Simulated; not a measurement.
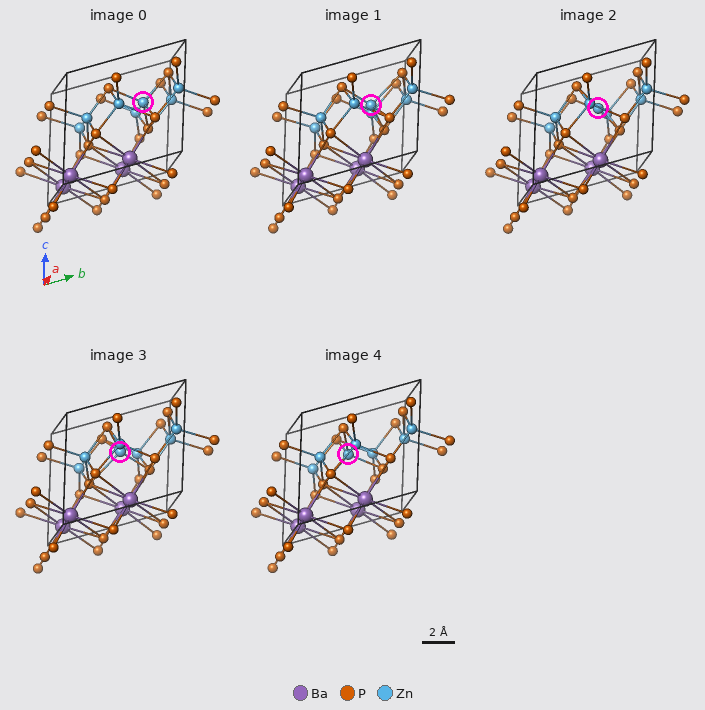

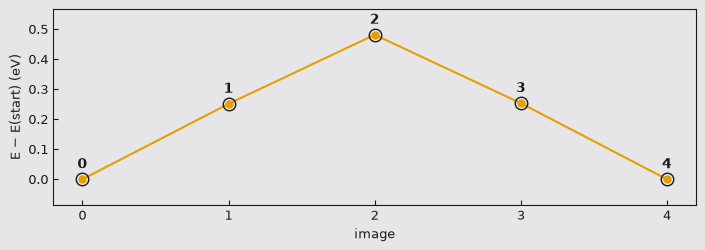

A search for the minimum-energy path of a defect cell of composition Ba₄Zn₇P₈ with a Zn vacancy (19 atoms in the cell) by the nudged elastic band. Images are numbered from 0 (start) to 4 (end). The picture is a ball-and-stick view of the simulation cell (origin moved), seen from a free direction. The moving atom is ringed, with any periodic copies. Bonds to atoms that aren't drawn are left out.

These are results of DFT, PAW plane waves, PBE, not measurements.

Input
```yaml
crystal:
  lattice:
    - [0.0, 8.072028, 0.0]
    - [8.072028, 0.0, 0.0]
    - [2.018007, 2.018007, -6.642]
  atoms:
    - { symbol: Ba, position: [0.00272125, 0.00430728, -0.00611056] }
    - { symbol: P, position: [0.18041416, 0.1796048, 0.27622504] }
    - { symbol: P, position: [0.31660658, 0.31887316, 0.71794877] }
    - { symbol: Zn, position: [0.37431386, 0.12455834, 0.49874992] }
    - { symbol: Ba, position: [-0.00141527, 0.49644485, 0.00350577] }
    - { symbol: P, position: [0.18148175, 0.68084568, 0.27597742] }
    - { symbol: P, position: [0.3201498, 0.81152418, 0.71868535] }
    - { symbol: Zn, position: [0.37547727, 0.62476134, 0.500462] }
    - { symbol: Zn, position: [0.123408, 0.87100857, 0.50527219] }
    - { symbol: Ba, position: [0.49806379, -0.00161677, 0.00121077] }
    - { symbol: P, position: [0.68296908, 0.17634583, 0.27920216] }
    - { symbol: P, position: [0.82032592, 0.31311116, 0.72635374] }
    - { symbol: Zn, position: [0.87497889, 0.12311561, 0.49994468] }
    - { symbol: Zn, position: [0.62659374, 0.37849238, 0.49765493] }
    - { symbol: Ba, position: [0.50101069, 0.49750638, -0.00097674] }
    - { symbol: P, position: [0.6791833, 0.68042987, 0.28267276] }
    - { symbol: P, position: [0.82105065, 0.8224412, 0.72571954] }
    - { symbol: Zn, position: [0.87194494, 0.62399785, 0.49587734] }
    - { symbol: Zn, position: [0.62445186, 0.87439784, 0.50026302] }
kpoints:
  mp_grid: { grid: [2, 2, 2] }
magnetization:
  spin_polarized: false
scf:
  occupations: { method: fermi_dirac, width: 0.05 }
hamiltonian:
  pseudopotentials: { kind: paw }
  xc: pbe
basis:
  ecutwfc: 420
neb:
  images: 3
  relax_end_points: true
  climbing: true
  f_tol: 0.1
  max_iterations: 40
  order_check: false
  final_atoms:
    - { symbol: Ba, position: [0.00272125, 0.00430728, -0.00611056] }
    - { symbol: P, position: [0.18041416, 0.1796048, 0.27622504] }
    - { symbol: P, position: [0.31660658, 0.31887316, 0.71794877] }
    - { symbol: Zn, position: [0.37431386, 0.12455834, 0.49874992] }
    - { symbol: Ba, position: [-0.00141527, 0.49644485, 0.00350577] }
    - { symbol: P, position: [0.18148175, 0.68084568, 0.27597742] }
    - { symbol: P, position: [0.3201498, 0.81152418, 0.71868535] }
    - { symbol: Zn, position: [0.12582901, 0.37764181, 0.50039903] }
    - { symbol: Zn, position: [0.123408, 0.87100857, 0.50527219] }
    - { symbol: Ba, position: [0.49806379, -0.00161677, 0.00121077] }
    - { symbol: P, position: [0.68296908, 0.17634583, 0.27920216] }
    - { symbol: P, position: [0.82032592, 0.31311116, 0.72635374] }
    - { symbol: Zn, position: [0.87497889, 0.12311561, 0.49994468] }
    - { symbol: Zn, position: [0.62659374, 0.37849238, 0.49765493] }
    - { symbol: Ba, position: [0.50101069, 0.49750638, -0.00097674] }
    - { symbol: P, position: [0.6791833, 0.68042987, 0.28267276] }
    - { symbol: P, position: [0.82105065, 0.8224412, 0.72571954] }
    - { symbol: Zn, position: [0.87194494, 0.62399785, 0.49587734] }
    - { symbol: Zn, position: [0.62445186, 0.87439784, 0.50026302] }
```

Launched with:
```bash
dft run input.yaml --threads 4 --pin off --max-ram 8192MiB --backend cpu --events-out ev --progress --plain --runs-dir out
```

**Describe the mechanism and the energy profile.**

It is a vacancy jump: a nearby atom moves into the empty site and leaves its own site empty. A Zn atom travels furthest, 2.53 Å from end to end, along [−1 −1 0], on a straight line. At the highest image its nearest neighbour (P) is 2.24 Å away, against 2.41 Å at the start, and the surrounding atoms stand up to 0.18 Å off the mean of their end positions. The two ends have the same energy, and the highest point, image 2, lies 0.48 eV above the start. The band converged in 4 iterations. The largest component of the band force went from 2.1 to 0.03 eV/Å. The climbing image converged on the top of the path. Its curvatures weren't checked. The force threshold of 0.1 eV/Å is loose, so the barrier is approximate.

Limits of the set-up: the k-point mesh may be coarse for a cell with partly filled bands; the periodic images lie only 7.2 Å apart, so the values are limited by the cell's size.

Cost: 3 min on 4 threads of Arm Neoverse V1, with other jobs on the host, peak memory 2.2 GiB.
